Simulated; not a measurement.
## Al₂Cu: a changed input and its effect

System: Al₂Cu (I4/mmm, 3 atoms in the cell).
Method of run 1: DFT PBEsol, scalar-relativistic, plane waves, PAW, no spin polarisation.

The structure derives from a Materials Project entry. Text and figures count atoms from 1; the logs count them from 0 in places.

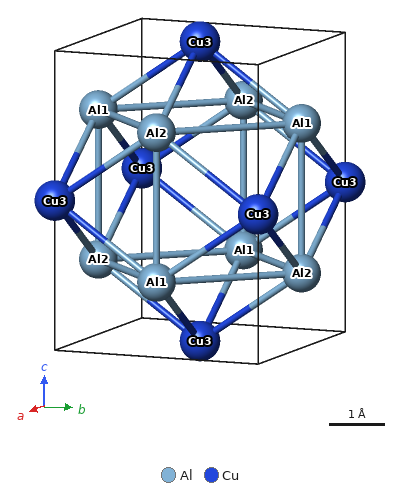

Figure 1. The input geometry (ball-and-stick view of the cell 2 times as large as that of the calculation, set on its symmetry axes, seen slightly off an axis; atoms are numbered from 1 in the order of the input). An atom can appear more than once, as a periodic image. Near neighbours in the periodic cell (some may lie outside the picture): Al has 6 Al at 2.78 to 2.86 Å and 4 Cu at 2.46 Å; Cu has 8 Al at 2.46 Å.

**Input, run 1**
```yaml
crystal:
  lattice:
    - [-2.0246315468, 2.0246315468, 2.7771232558]
    - [2.0246315468, -2.0246315468, 2.7771232558]
    - [2.0246315468, 2.0246315468, -2.7771232558]
  atoms:
    - { symbol: Al, position: [0.75, 0.25, 0.5] }
    - { symbol: Al, position: [0.25, 0.75, 0.5] }
    - { symbol: Cu, position: [0.5, 0.5, 0.0] }
basis:
  ecutwfc: 420
kpoints:
  mp_grid: { grid: [16, 16, 16] }
hamiltonian:
  xc: pbesol
scf:
  occupations: { method: gaussian, width: 0.15 }
output:
  forces: true
  stress: true
  eigenvalues: true
  write_density: true
  write_potential: true
  elf: true
  volumetric_format: npy
```

Command:
```bash
dft run input.yaml --threads 2 --pin off --max-ram 5120MiB --backend cpu --events-out ev --progress --plain --runs-dir out
```

Hardware: 2 threads of Arm Neoverse V2, 24 GiB of memory available, shared host.

**Output, shortened to warnings, some set-up lines, iterations and results (run 1)**
```
Basis set: ecut = 420 eV, 925 PW (Γ), exchange–correlation on 54×54×54 points (8 copies of the dense FFT grid, shifted against one another)
Symmetry: 16 space group operations
k-points: 349 of 4096
Initial density: superposition of atomic densities (neutral atoms: chi_scale 0, normalization atom), corrected by the library's trained network
[...]
SCF iter   1: F=—  HF=-7638.399252 eV  |F-HF|=—  |Δ(HF+E_count)|=         —  Δρ=9.11e-3  dr2=2.03e-2  ethr=1.77e-3  ⟨swp⟩=5.1  Hψ=29552  notcnv=0
SCF iter   2: F=—  HF=-7638.395465 eV  |F-HF|=—  |Δ(HF+E_count)|=   3.79e-3  Δρ=1.23e-3  dr2=7.03e-4  ethr=8.14e-5  ⟨swp⟩=2.1  Hψ=11344  notcnv=0
SCF iter   3: F=—  HF=-7638.395334 eV  |F-HF|=—  |Δ(HF+E_count)|=   1.32e-4  Δρ=1.09e-3  dr2=4.75e-4  ethr=2.81e-6  ⟨swp⟩=2.0  Hψ=7907  notcnv=0
SCF iter   4: F=—  HF=-7638.395361 eV  |F-HF|=—  |Δ(HF+E_count)|=   2.72e-5  Δρ=3.46e-4  dr2=7.70e-5  ethr=1.90e-6  ⟨swp⟩=1.0  Hψ=5848  notcnv=0
SCF iter   5: F=—  HF=-7638.395376 eV  |F-HF|=—  |Δ(HF+E_count)|=   1.53e-5  Δρ=6.89e-5  dr2=3.26e-6  ethr=3.08e-7  ⟨swp⟩=1.1  Hψ=5917  notcnv=0
SCF iter   6: F=—  HF=-7638.395376 eV  |F-HF|=—  |Δ(HF+E_count)|=   2.17e-7  Δρ=3.10e-5  dr2=5.79e-7  ethr=1.30e-8  ⟨swp⟩=2.2  Hψ=8788  notcnv=0
SCF iter   7: F=-7638.395376 eV  HF=-7638.395376 eV  |F-HF|=3.04e-8  |Δ(HF+E_count)|=   1.46e-7  Δρ=5.16e-6  dr2=1.52e-8  ethr=4.00e-10  ⟨swp⟩=6.5  Hψ=34901  notcnv=0
SCF 1 converged in 7 iterations: F = -7638.395376 eV  dr2 = 1.52e-8
SCF converged after 7 iterations
Free energy (F): -7638.395376 eV
Harris-Foulkes:  -7638.395376 eV  (|F-HF|=3.04e-8)
Internal energy: -7638.385879 eV  (E = F + TS)
E sigma→0 (E₀):  -7638.390627 eV
Entropy (-TS):   -0.009497 eV (-3.166 meV/atom)
Fermi energy:    9.747527 eV
--- Per-component energies (eV) ---
  E_band       = -483.851012
  E_kinetic    = 348.295843
  E_local      = -5839.234501  (includes V_loc(G=0)·N_el)
  E_nonlocal   = 403.564567
  E_hartree    = 2611.865528
  E_xc         = -170.050696
  E_vxc        = -176.670801  (∫ρ·V_xc dr)
  E_paw        = -2528.669191  (= ΣΔE_a)
  E_vpaw       = -443.547760  (= ΣTr[D̂ρ^β])
  E_aug_tail   = 0.000233  (compensation charges beyond the density's cutoff)
  E_ewald      = -2464.402141
  E_core_change = 0.244480  (= ΣΔE_core)
  E_smearing   = -0.009497  (= −TS)
  E_closure    = -0.000000  (closes the sum)
  Σ components = -7638.395376   (vs F -7638.395376, Δ=0.00e0)
--- Forces (eV/Å), atoms counted from 1 ---
  atom   1  Al     0.00000000     0.00000000     0.00000000
  atom   2  Al     0.00000000     0.00000000     0.00000000
  atom   3  Cu    -0.00000000     0.00000000     0.00000000
  max |Σ_I F_I| component: 2.08e-17 eV/Å
--- Stress (GPa, compression-positive) ---
        2.264656       0.000000       0.000000
        0.000000       2.264656      -0.000000
        0.000000      -0.000000       5.914180
  P = ⅓ Tr σ = 3.4812 GPa (34.812 kbar)
```

The input of run 2 differs as follows (lines with − go, lines with + come):
```diff
-    - [-2.0246315468, 2.0246315468, 2.7771232558]
-    - [2.0246315468, -2.0246315468, 2.7771232558]
-    - [2.0246315468, 2.0246315468, -2.7771232558]
+    - [-2.0853704932, 2.0853704932, 2.9489040758]
+    - [2.0853704932, -2.0853704932, 2.9489040758]
+    - [2.0853704932, 2.0853704932, -2.9489040758]
```

Predict how the results change.

With the same functional and potentials, run 2 lies 28.8 meV per atom higher. The pressure goes from 3.48 to −7.60 GPa. The volume per atom goes from 15.18 to 17.10 Å³. The number of SCF iterations is the same. The plane waves at Γ go from 925 to 965.

**Output, shortened to warnings, some set-up lines, iterations and results (run 2)**
```
Basis set: ecut = 420 eV, 965 PW (Γ), exchange–correlation on 60×60×60 points (8 copies of the dense FFT grid, shifted against one another)
Symmetry: 16 space group operations
k-points: 349 of 4096
Initial density: superposition of atomic densities (neutral atoms: chi_scale 0, normalization atom), corrected by the library's trained network
[...]
SCF iter   1: F=—  HF=-7638.310760 eV  |F-HF|=—  |Δ(HF+E_count)|=         —  Δρ=6.41e-3  dr2=1.21e-2  ethr=1.77e-3  ⟨swp⟩=5.1  Hψ=29530  notcnv=0
SCF iter   2: F=—  HF=-7638.308728 eV  |F-HF|=—  |Δ(HF+E_count)|=   2.03e-3  Δρ=1.21e-3  dr2=9.84e-4  ethr=4.85e-5  ⟨swp⟩=2.1  Hψ=11126  notcnv=0
SCF iter   3: F=—  HF=-7638.308749 eV  |F-HF|=—  |Δ(HF+E_count)|=   2.04e-5  Δρ=9.52e-4  dr2=6.12e-4  ethr=3.94e-6  ⟨swp⟩=2.1  Hψ=7849  notcnv=0
SCF iter   4: F=—  HF=-7638.308845 eV  |F-HF|=—  |Δ(HF+E_count)|=   9.60e-5  Δρ=4.41e-4  dr2=1.51e-4  ethr=2.45e-6  ⟨swp⟩=1.0  Hψ=5851  notcnv=0
SCF iter   5: F=—  HF=-7638.308867 eV  |F-HF|=—  |Δ(HF+E_count)|=   2.17e-5  Δρ=8.98e-5  dr2=7.08e-6  ethr=6.04e-7  ⟨swp⟩=1.3  Hψ=5974  notcnv=0
SCF iter   6: F=—  HF=-7638.308850 eV  |F-HF|=—  |Δ(HF+E_count)|=   1.63e-5  Δρ=2.78e-5  dr2=4.75e-7  ethr=2.83e-8  ⟨swp⟩=2.1  Hψ=7512  notcnv=0
SCF iter   7: F=-7638.308850 eV  HF=-7638.308850 eV  |F-HF|=1.30e-8  |Δ(HF+E_count)|=   1.06e-7  Δρ=2.57e-6  dr2=4.90e-9  ethr=4.00e-10  ⟨swp⟩=8.4  Hψ=33471  notcnv=0
SCF 1 converged in 7 iterations: F = -7638.308850 eV  dr2 = 4.90e-9
SCF converged after 7 iterations
Free energy (F): -7638.308850 eV
Harris-Foulkes:  -7638.308850 eV  (|F-HF|=1.30e-8)
Internal energy: -7638.298956 eV  (E = F + TS)
E sigma→0 (E₀):  -7638.303903 eV
Entropy (-TS):   -0.009894 eV (-3.298 meV/atom)
Fermi energy:    8.307722 eV
--- Per-component energies (eV) ---
  E_band       = -510.921528
  E_kinetic    = 343.172519
  E_local      = -6002.220369  (includes V_loc(G=0)·N_el)
  E_nonlocal   = 404.481532
  E_hartree    = 2681.455054
  E_xc         = -167.308385
  E_vxc        = -173.120708  (∫ρ·V_xc dr)
  E_paw        = -2529.835844  (= ΣΔE_a)
  E_vpaw       = -446.149128  (= ΣTr[D̂ρ^β])
  E_aug_tail   = 0.000264  (compensation charges beyond the density's cutoff)
  E_ewald      = -2368.288207
  E_core_change = 0.244480  (= ΣΔE_core)
  E_smearing   = -0.009894  (= −TS)
  E_closure    = -0.000000  (closes the sum)
  Σ components = -7638.308850   (vs F -7638.308850, Δ=0.00e0)
--- Forces (eV/Å), atoms counted from 1 ---
  atom   1  Al    -0.00000000     0.00000000     0.00000000
  atom   2  Al     0.00000000    -0.00000000     0.00000000
  atom   3  Cu    -0.00000000     0.00000000    -0.00000000
  max |Σ_I F_I| component: 6.94e-18 eV/Å
--- Stress (GPa, compression-positive) ---
       -7.601902       0.000000       0.000000
        0.000000      -7.601902      -0.000000
       -0.000000      -0.000000      -7.594570
  P = ⅓ Tr σ = -7.5995 GPa (-75.995 kbar)
```

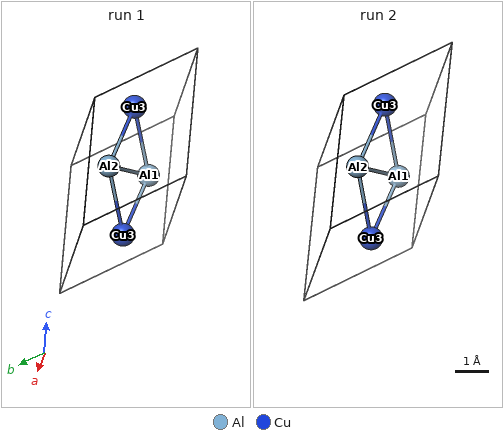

Figure 2. The two input geometries at one scale (ball-and-stick view of the cell of the calculation, seen at an oblique angle). No atom moves by more than 0.005 Å relative to the cell. Cell: a = b = c 3.989 → 4.171 Å (+4.6 %), α 119.0° → 120.0°, β 119.0° → 120.0°, γ 91.7° → 90.0°. Volume +12.7 %. Among the contacts that change: Al1–Al2 2.777 → 2.949 Å, Al1–Cu3 2.455 → 2.554 Å.

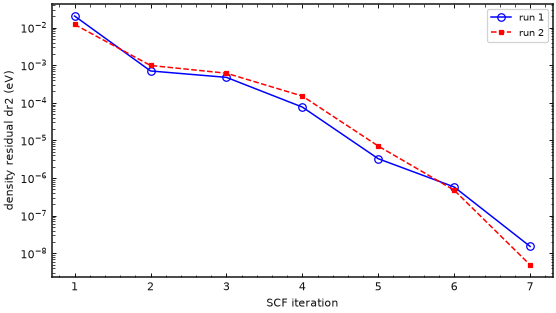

Figure 3. Convergence of the two runs: density residual dr2 against the SCF iteration. Run 1 takes 7 iterations in all, and run 2 takes 7.

**The two runs side by side**

```csv
quantity,run 1,run 2
outcome,converged,converged
free energy per atom (eV),−2546.1318,−2546.1030
"energy per atom, smearing taken to zero (eV)",−2546.1302,−2546.1013
gap on the mesh (eV),0.00,0.00
pressure (GPa),3.48,−7.60
volume per atom (Å³),15.18,17.10
largest force (eV/Å),0.000,0.000
SCF iterations,7,7
irreducible k-points,349,349
plane waves at Γ,925,965
wall time (shared host),7.5 s,7.6 s
```

For run 2: The cell is under a tension of 7.6 GPa at this level, so it is not at its volume of zero pressure.
